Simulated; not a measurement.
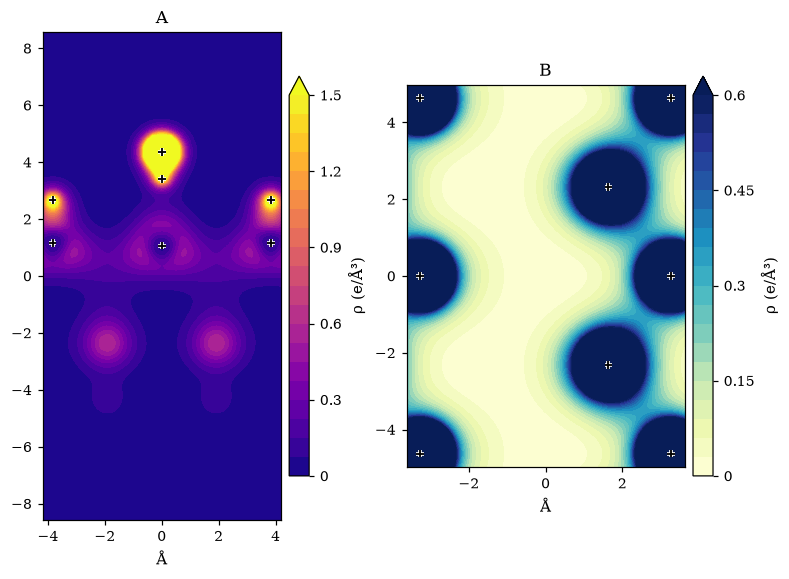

The valence pseudo-density of 2 systems, each on a plane through atoms (crosses mark nuclei in the plane).

Computed with DFT PBE+D3(BJ), scalar-relativistic, plane waves, PAW.

System 1: Si₁₆H₄F₅ (slab), the (100) plane of the calculation cell, a cut from vacuum to vacuum. Spin-polarised.

```
CELL_PARAMETERS angstrom
7.66719 0.00000 0.00000
-3.83359 6.63998 0.00000
0.00000 0.00000 24.97715
ATOMIC_POSITIONS crystal
Si 0.66667 0.33333 0.38533
Si 0.66667 0.83333 0.38533
Si 0.16667 0.33333 0.38533
Si 0.16667 0.83333 0.38533
Si 0.50000 0.50000 0.41666
Si 0.50000 0.00000 0.41666
Si 0.00000 0.50000 0.41666
Si 0.00000 0.00000 0.41666
Si 0.00097 0.49903 0.51072
Si 0.00097 0.00193 0.51072
Si 0.49807 0.49903 0.51072
Si 0.50000 0.00000 0.51065
Si 0.83333 0.66667 0.53797
Si 0.83261 0.16631 0.54178
Si 0.33369 0.66739 0.54178
Si 0.33369 0.16631 0.54178
F 0.66690 0.33380 0.32054
F 0.66690 0.83310 0.32054
F 0.16667 0.33333 0.32045
F 0.16620 0.83310 0.32054
H 0.83333 0.66667 0.63195
H 0.83283 0.16641 0.60182
H 0.33359 0.66717 0.60182
H 0.33359 0.16641 0.60182
F 0.83333 0.66667 0.67002
```

System 2: InSb, the (110) plane of the conventional cell. Space group F-43m.

```cif
data_structure
_symmetry_space_group_name_H-M 'P 1'
_symmetry_Int_Tables_number 1
_cell_length_a 6.5469
_cell_length_b 6.5469
_cell_length_c 6.5469
_cell_angle_alpha 90.000
_cell_angle_beta 90.000
_cell_angle_gamma 90.000
_cell_volume 280.61
loop_
_atom_site_label
_atom_site_type_symbol
_atom_site_fract_x
_atom_site_fract_y
_atom_site_fract_z
_atom_site_occupancy
In1 In 0.50000 0.50000 0.00000 1
In2 In 0.00000 0.50000 0.50000 1
In3 In 0.00000 0.00000 0.00000 1
In4 In 0.50000 0.00000 0.50000 1
Sb1 Sb 0.75000 0.75000 0.25000 1
Sb2 Sb 0.25000 0.75000 0.75000 1
Sb3 Sb 0.25000 0.25000 0.25000 1
Sb4 Sb 0.75000 0.25000 0.75000 1
```

Q: Which map belongs to which system?

A: Panel A is system 1, Si₁₆H₄F₅: the plane holds Si, H and F. F–H (0.95 Å): the density is about 4.4 e/Å³ at the midpoint. Panel B is system 2, InSb: the plane holds In and Sb. In–Sb (2.83 Å): ρ at the midpoint is about 0.35 e/Å³.

Wall-clock times: PBE+D3(BJ) cell relaxation (2 atoms), 9.5 s on 4 threads of Arm Neoverse V2; PBE+D3(BJ) relaxation (25 atoms), 3.2 min on 4 threads of Intel Xeon Platinum 8375C (Ice Lake). Launch command of the longer: `dft run input.yaml --threads 4 --pin off --max-ram 10240MiB --backend cpu --events-out ev --progress --plain --runs-dir out`. This isn't a like-for-like benchmark. The hosts were shared, and the program was a development build.
